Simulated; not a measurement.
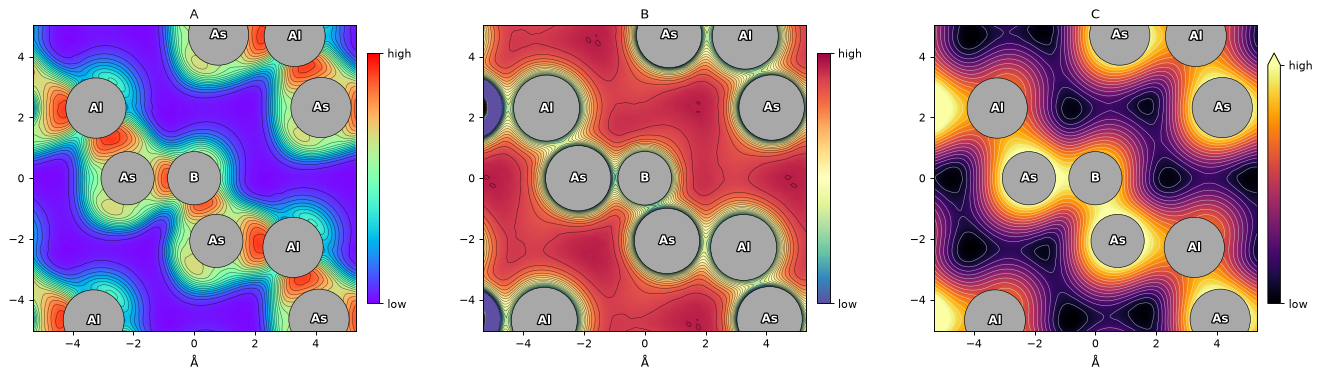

Al₁₅BAs₁₆ (cell with a defect): 3 fields on the (001) plane of the calculation cell, with unlabelled colour scales. Grey discs cover the atomic cores.

These are results of DFT PBE, scalar-relativistic, plane waves, PAW, not measurements.

**The panels show electron localisation function, electrostatic potential energy of an electron and valence pseudo-density in some order. Assign them.**

Panel A: electron localisation function. Panel B: electrostatic potential energy of an electron (low next to the atoms, rising into the space between them). Panel C: valence pseudo-density. From the grid: B–As (2.19 Å): ρ is about 0.64 e/Å³ halfway; the ELF peaks at about 0.90 between the atoms; localised, covalent bonding. Al–As (2.51 Å): the density is about 0.44 e/Å³ at the midpoint; the ELF peaks at about 0.90 between the atoms: localised, covalent bonding.

Time and hardware: the PBE relaxation behind this (32 atoms in its input) took 93 s of wall time on 4 threads of Arm Neoverse V2, with a peak memory of 2.5 GiB. The host was shared with other jobs. The program was a development build.
